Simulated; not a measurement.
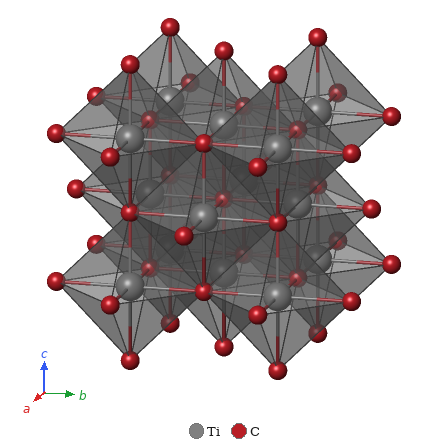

System: TiC, space group Fm-3m (No. 225). The picture shows the conventional cell.

Starting cell:
```cif
data_structure
_symmetry_space_group_name_H-M 'P 1'
_symmetry_Int_Tables_number 1
_cell_length_a 3.0602
_cell_length_b 3.0602
_cell_length_c 3.0602
_cell_angle_alpha 60.000
_cell_angle_beta 60.000
_cell_angle_gamma 60.000
_cell_volume 20.26
loop_
_atom_site_label
_atom_site_type_symbol
_atom_site_fract_x
_atom_site_fract_y
_atom_site_fract_z
_atom_site_occupancy
Ti1 Ti 0.00000 0.00000 0.00000 1
C1 C 0.50000 0.50000 0.50000 1
```

One of the inputs:
```
crystal:
  lattice:
    - [0.0, 2.1420470661, 2.1420470661]
    - [2.1420470661, 0.0, 2.1420470661]
    - [2.1420470661, 2.1420470661, 0.0]
  atoms:
    - { symbol: Ti, position: [0.0, 0.0, 0.0] }
    - { symbol: C, position: [0.5, 0.5, 0.5] }
basis:
  ecutwfc: 500
kpoints:
  mp_grid: { grid: [16, 16, 16] }
hamiltonian:
  xc: r2scan
scf:
  occupations: { method: gaussian, width: 0.1 }
output:
  forces: true
  stress: true
  eigenvalues: true
```

Run as:
```bash
dft run input.yaml --threads 1 --pin off --max-ram 2560MiB --backend cpu --events-out ev --progress --plain --runs-dir out
```

How it was computed, with an electronic-structure code: third-order Birch-Murnaghan fit to density functional energies at scaled volumes of the given relaxed cell, shape and atoms relaxed at each volume (as far as symmetry leaves them free); energies count from the fitted minimum; plane waves with PAW datasets, Γ-centred k mesh. Level: r2SCAN, no spin polarisation.

- wave cutoff: 500 eV
- k mesh: 16×16×16
- occupations: Gaussian
- smearing width: 0.1 eV

Predict the energy above the minimum and pressure against volume. The volume takes the values 8.917, 9.221, 9.525, 9.828, 10.132, 10.436, 10.740, 11.146 Å³/atom.

A third-order Birch–Murnaghan fit gives V0 = 10.13 Å³/atom, B0 = 262 GPa and B′ = 4.0. The energy above the minimum is 147.2 meV/atom at volume 8.917 Å³/atom and 70.7 meV/atom at 11.146 Å³/atom; the lowest computed point is at volume 10.132 Å³/atom (0.0 meV/atom), in a single well. The pressure falls from 43.11 GPa at volume 8.917 Å³/atom to −20.67 GPa at 11.146 Å³/atom, and changes sign near 10.13 Å³/atom. The solid is metallic at every point.

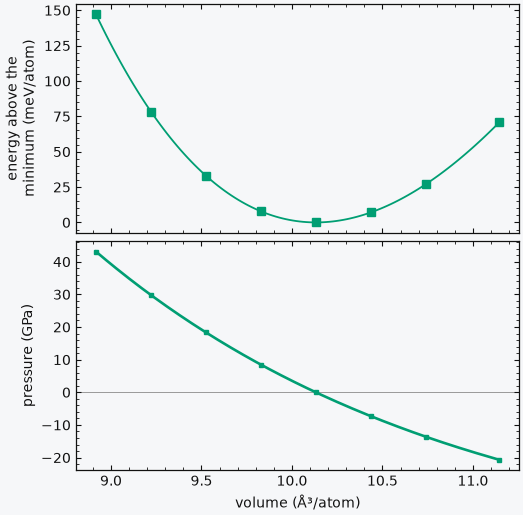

Wall time of the runs with 2 atoms in the input, where recorded: r2SCAN single point (7 runs), 4.3 to 6.6 s each; r2SCAN cell relaxation, 19 s. They ran on one thread of Arm Neoverse V2 or Intel Xeon Platinum 8259CL (Skylake/Cascade Lake). Each time covers all that its run computed. The hosts were shared with other jobs. The program was a development build.
